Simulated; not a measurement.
A series of calculations on MgRh

Part 1: Relaxation

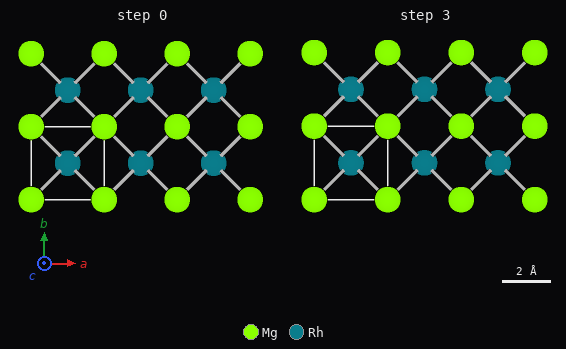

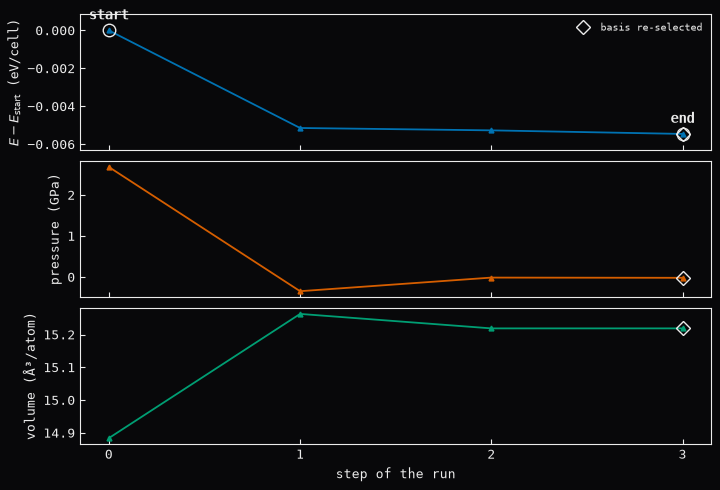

First and last geometry of a relaxation of a crystal of MgRh (set up in Pm-3m), with the history of the run. The picture is a ball-and-stick view of the cell of the calculation, repeated 3 × 2 × 1 with one cell outlined, seen along the c axis.

The calculation used DFT PBE, scalar-relativistic, plane waves, PAW. Set-up: plane-wave cutoff 420 eV; k-point mesh 14 × 14 × 14; occupations gaussian; smearing width 0.1 eV; no spin polarisation; cell and atoms relaxed; force threshold 0.005 eV/Å; at most 80 steps.

**Read the history and describe the run.**

It converged. The energy falls by 5.5 meV per cell of the calculation in 2 accepted moves (3 points after the start). All forces vanish by symmetry, so only the cell relaxes. Pressure: 2.68 GPa at the start and −0.02 GPa at the end. The SCF was repeated once at an unchanged geometry on a basis and grid sized afresh for the cell, which shifted the energy by 0.2 meV per cell of the calculation at most. No atom moves by more than 0.005 Å relative to the cell. Cell: a = b = c 3.099 → 3.122 Å (+0.7 %). Volume +2.3 %. Among the contacts that change: Mg–Rh 2.684 → 2.704 Å. The space group stays Pm-3m (No. 221). The run took of the order of 9 core-seconds on a shared host.

Part 2: Relaxation

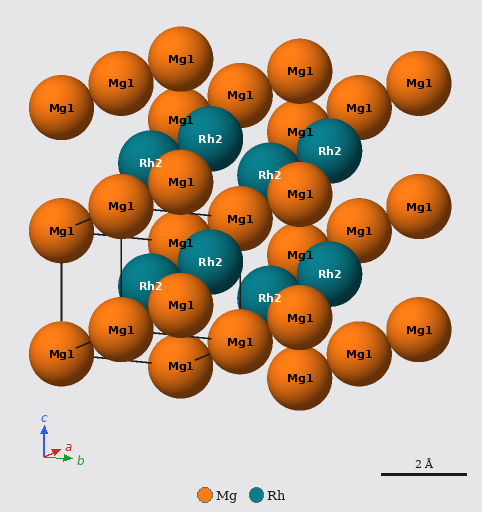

This is the input geometry for a relaxation of solid MgRh (set up in P4/mmm). Style: spheres-only. Shown: the cell of the calculation, repeated 2 × 2 × 2 with one cell outlined, from a free direction.

Case: uniaxial strain along c of -4.5 %; a, b and atoms relaxed.

The calculation used DFT PBE, scalar-relativistic, plane waves, PAW.

Input file:
```yaml
crystal:
  lattice:
    - [3.15740473, 0.0, 0.0]
    - [0.0, 3.15740473, 0.0]
    - [0.0, 0.0, 2.9817765312]
  atoms:
    - { symbol: Mg, position: [0.0, 0.0, 0.0] }
    - { symbol: Rh, position: [0.5, 0.5, 0.5] }
basis:
  ecutwfc: 420
kpoints:
  mp_grid: { grid: [14, 14, 14] }
hamiltonian:
  xc: pbe
scf:
  occupations: { method: gaussian, width: 0.1 }
output:
  forces: true
  stress: true
  eigenvalues: true
relax:
  adjacent_minimum: "off"
  f_tol: 0.008
  max_steps: 40
  cell: { stress_tol: 0.05, fix: [c, angles] }
```

Where does the relaxation end?

The energy falls by 0.5 meV per atom in 2 accepted moves (3 points after the start). All forces vanish by symmetry, so only the cell relaxes. Pressure: 3.08 GPa at the start and 2.00 GPa at the end. At 1 point the geometry stayed and the basis and grid were re-selected for the new cell (energy shift of less than 0.05 meV per atom at most each time). The atoms keep their places relative to the cell (all moves are under 0.005 Å). The drawn cell changes as follows: a = b 3.157 → 3.171 Å (+0.4 %), c unchanged at 2.982 Å; the volume changes by +0.9 %. Near-neighbour distances that change, for instance: Mg1–Rh2 2.685 → 2.693 Å. The space group stays P4/mmm (No. 123). The run took of the order of 19 core-seconds on a shared host.

Part 3: A change

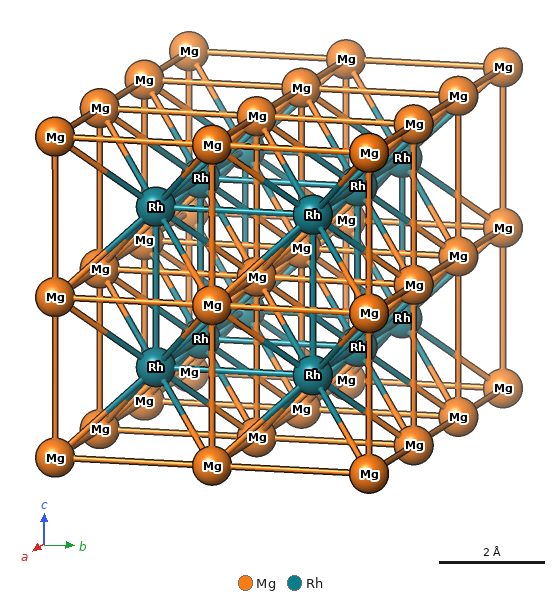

Reference structure: a crystal of MgRh (set up in Pm-3m). A ball-and-stick model of the cell of the calculation, repeated 3 × 2 × 2 with one cell outlined, seen slightly off an axis.

The calculation used DFT PBE, scalar-relativistic, plane waves, PAW. Settings: plane-wave cutoff 420 eV; k-point mesh 14 × 14 × 14; occupations gaussian; smearing width 0.1 eV; no spin polarisation.

The variant: Uniaxial strain along c, −3.0 %, is applied. The a and b axes and the atoms are relaxed.

What does the calculation give for the changed structure?

Energy change: +5.2 meV per atom. The pressure goes from 0.0 to 1.2 GPa. The principal stresses (compression positive) are 3.7 GPa along c and none across it. The volume changes by −1.0 %, with a = b 3.122 → 3.155 Å (+1.0 %), c 3.122 → 3.029 Å (−3.0 %). The atoms keep their places relative to the cell (all moves are under 0.005 Å). Near-neighbour distances before and after: Mg–Mg 3.122 → 3.029 to 3.155 Å, Rh–Rh 3.122 → 3.029 to 3.155 Å, Mg–Rh 2.704 → 2.696 Å. The space group (tolerance 0.01 Å) goes from Pm-3m (No. 221) to P4/mmm (No. 123).

The changed structure in the same view:

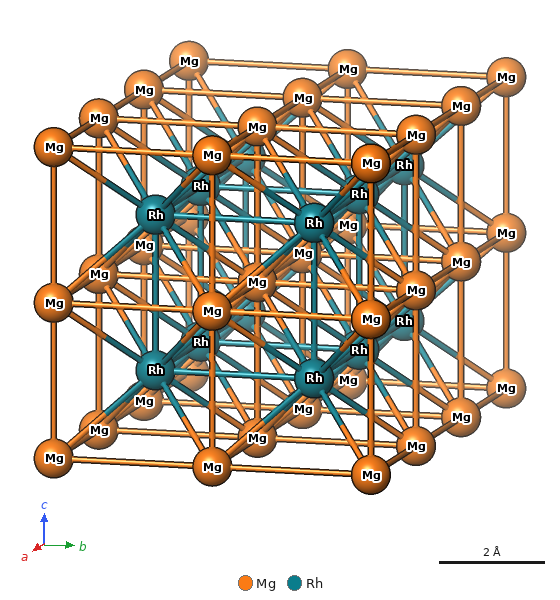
